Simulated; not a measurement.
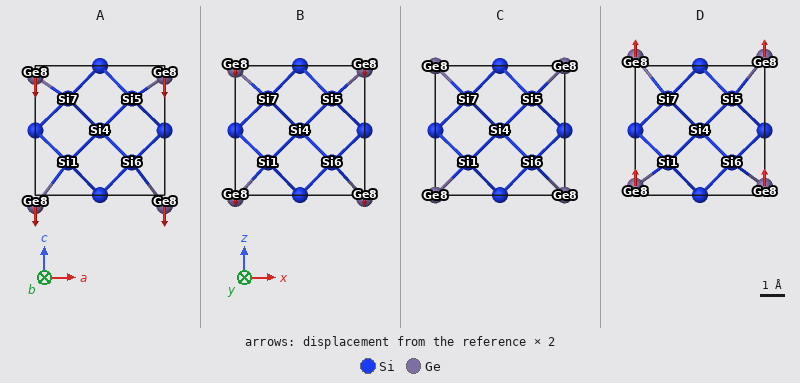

Energy scan for a crystal of Si₇Ge (P-43m), in which the Ge atom (one in each cell of 8 atoms) is moved along Cartesian [0 0 1], all else fixed. The picture is a ball-and-stick view of the cell of the calculation, seen along the b axis. Red arrows: displacements from the reference.

Method: DFT PBEsol, scalar-relativistic, plane waves, PAW. Settings: plane-wave cutoff 420 eV; k-point mesh 6 × 6 × 6; occupations gaussian; smearing width 0.03 eV; no spin polarisation. Energies (free energies at the smearing named) are counted from the relaxed crystal.

Q: Order these geometries by energy, lowest first.

A: Lowest first: C (the displacement 0.00 Å, 0 meV/cell), B (the displacement −0.15 Å, 140 meV/cell), D (the displacement 0.375 Å, 840 meV/cell), A (the displacement −0.45 Å, 1184 meV/cell). Over the whole scan: of the computed points the lowest is at the displacement 0.00 Å, 0 meV/cell. The end points stand at 1184 meV/cell (−0.45 Å) and 1184 meV/cell (0.45 Å). A fit over the points gives a curvature at zero of about 12 eV/Å². The well is symmetric. At the highest point the shortest interatomic distance is 2.16 Å, against 2.36 Å in the reference. The distortion takes the space group from P-43m to Cmm2. The band gap on the mesh, 0.28 eV in the reference, closes at −0.45 Å, 0.375 Å.

Time and hardware: 7 of the runs behind this (PBEsol single point; inputs of 8 atoms) took 5.3 to 7.3 s of wall time each (median 5.6 s), on 2 threads of Intel Xeon 6975P-C (Granite Rapids) or Intel Xeon Platinum 8259CL (Skylake/Cascade Lake). Launch command: `dft run input.yaml --threads 2 --pin off --max-ram 5120MiB --backend cpu --events-out ev --progress --plain --runs-dir out`. The hosts were shared, and the program was a development build.
